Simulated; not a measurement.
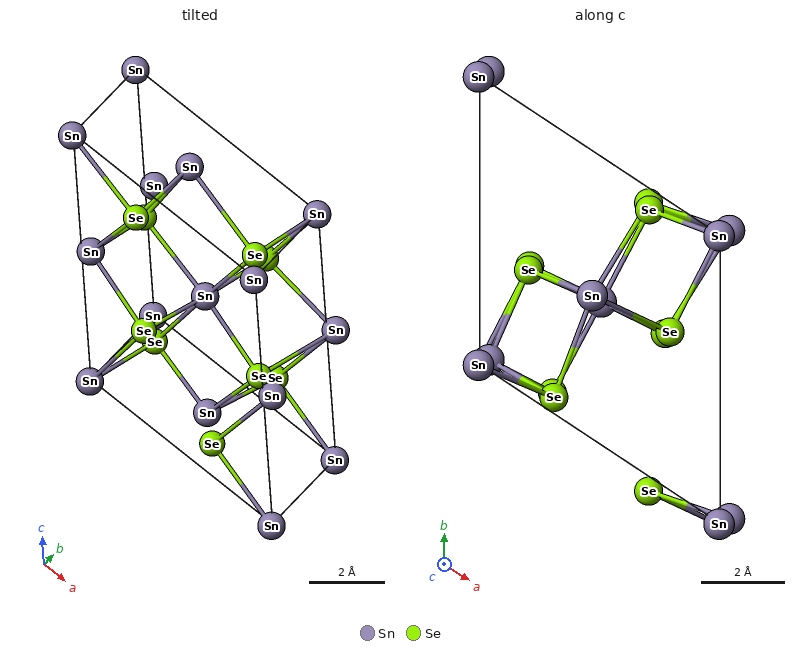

Ball-and-stick drawing of the structure, looking slightly off an axis and along the c axis. The wireframe shows the simulation cell.

This input was run:
```yaml
crystal:
  lattice:
    - [3.8109987816, 0.0, -6.137]
    - [3.8109987816, 0.0, 6.137]
    - [-3.8109987816, -6.6008435173, 0.0]
  atoms:
    - { symbol: Sn, position: [0.0383669028, 0.0370635137, 0.5327675313] }
    - { symbol: Sn, position: [0.5049406174, 0.4954629492, 0.5019251171] }
    - { symbol: Sn, position: [-0.0047736826, -0.0051305422, -0.00975561] }
    - { symbol: Sn, position: [0.4682475776, 0.4971167882, 0.0064928033] }
    - { symbol: Se, position: [0.7022934264, 0.9478393831, 0.1653124692] }
    - { symbol: Se, position: [0.2080143785, 0.4564341745, 0.1545398564] }
    - { symbol: Se, position: [0.7057892036, 0.9256944365, 0.6590764962] }
    - { symbol: Se, position: [0.2029928786, 0.4396999398, 0.660149425] }
    - { symbol: Se, position: [0.7714780434, 0.532888708, 0.3246249949] }
    - { symbol: Se, position: [0.3029742343, 0.0678713269, 0.3573080375] }
    - { symbol: Se, position: [0.7912691151, 0.5491164897, 0.8236521196] }
    - { symbol: Se, position: [0.308407305, 0.0559428326, 0.8239067596] }
basis:
  ecutwfc: 420
kpoints:
  mp_grid: { grid: [6, 6, 6] }
hamiltonian:
  xc: pbesol
scf:
  occupations: { method: methfessel_paxton, width: 0.1 }
output:
  forces: true
  stress: true
  eigenvalues: true
```
Run as:
```sh
dft run input.yaml --threads 1 --pin off --max-ram 2560MiB --backend cpu --events-out ev --progress --plain --runs-dir out
```

Electronic-structure method: DFT PBEsol, scalar-relativistic, plane waves, PAW. Parameters: wavefunction cutoff 420 eV, Brillouin-zone sampling on a 6×6×6 mesh, Methfessel-Paxton smearing of 0.1 eV, no spin polarisation.

Question: How large a gap does the method give, if there is one?

Answer: A semiconductor at this level, with a gap of 0.26 eV on the k-mesh (the true edges may lie between mesh points, so the gap can be somewhat smaller).

Question: Under what pressure is the structure?

Answer: The computed pressure is 7.2 GPa (compressed: it would expand). The stress isn't hydrostatic: its largest component is 9.5 GPa in size.

The model was built from a structure as deposited in the Crystallography Open Database. The cell was then strained or its atoms displaced on purpose. It went into a calculation with the program.

At this level of theory the cell isn't at rest (compressed, at 7 GPa and force components up to 3.1 eV/Å), so its distances can differ from those at equilibrium, the more so the softer the solid.

Timing: the PBEsol single point behind this (12 atoms in its input) took 5.3 min on one thread of Intel Xeon Platinum 8175M (Skylake/Cascade Lake), with a peak memory of 2.4 GiB. The host was shared, so the time is rough. The program was a development build.
